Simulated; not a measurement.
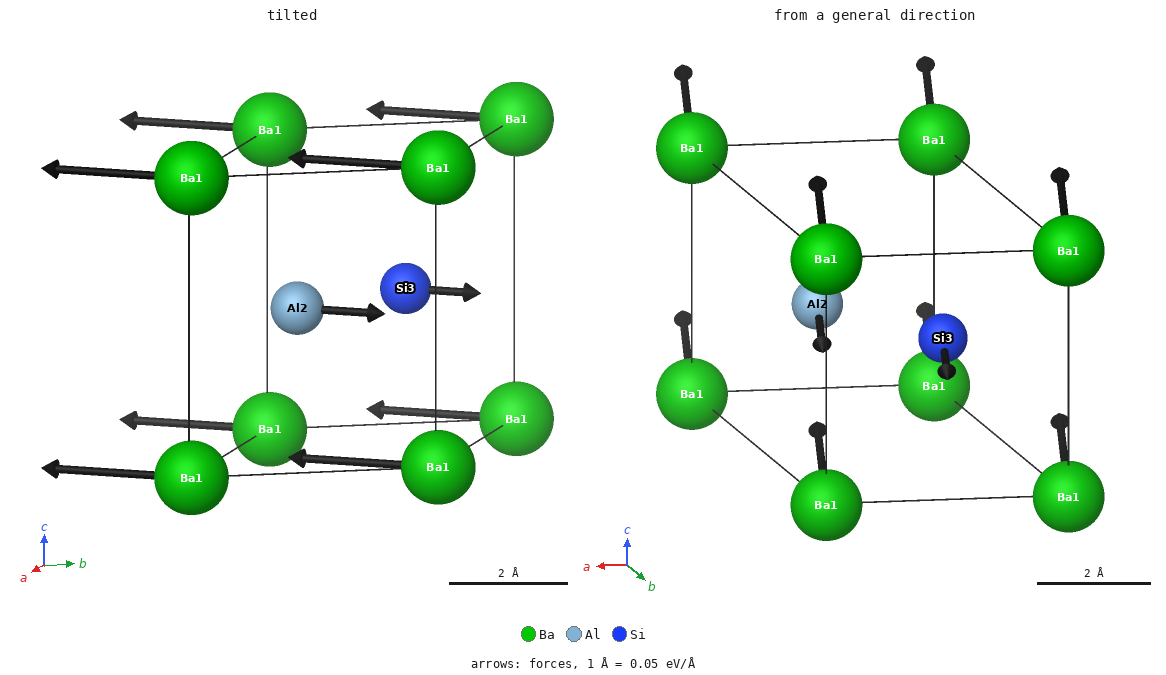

An orthographic spheres-only view of the structure, slightly off an axis and from a general direction. The simulation cell is outlined; an atom on or near a face, edge or corner is repeated at each equivalent position. The arrows are the computed forces on the atoms.

System: BaAlSi. The numbers come from DFT PBE, scalar-relativistic, plane waves, PAW, using an energy cutoff of 420 eV, 12×12×8 k-points, Gaussian smearing of 0.1 eV, no spin polarisation.

Is this an equilibrium geometry?

No. The atoms still feel forces of up to about 0.11 eV/Å, above a usual threshold of 0.01 to 0.03 eV/Å.

Which atom has the biggest force on it?

Ba1, about 0.11 eV/Å.

List the mean force on each species.

Mean magnitudes: about Ba 0.11 eV/Å, Al 0.058 eV/Å, Si 0.048 eV/Å.

Origin of the cell: a structure listed in the Materials Project. The cell was then strained or its atoms displaced on purpose. A calculation with the program used it as input.

The PBE single point behind this (3 atoms in its input) needed 46 s on one thread (processor not recorded). The program was a development build.
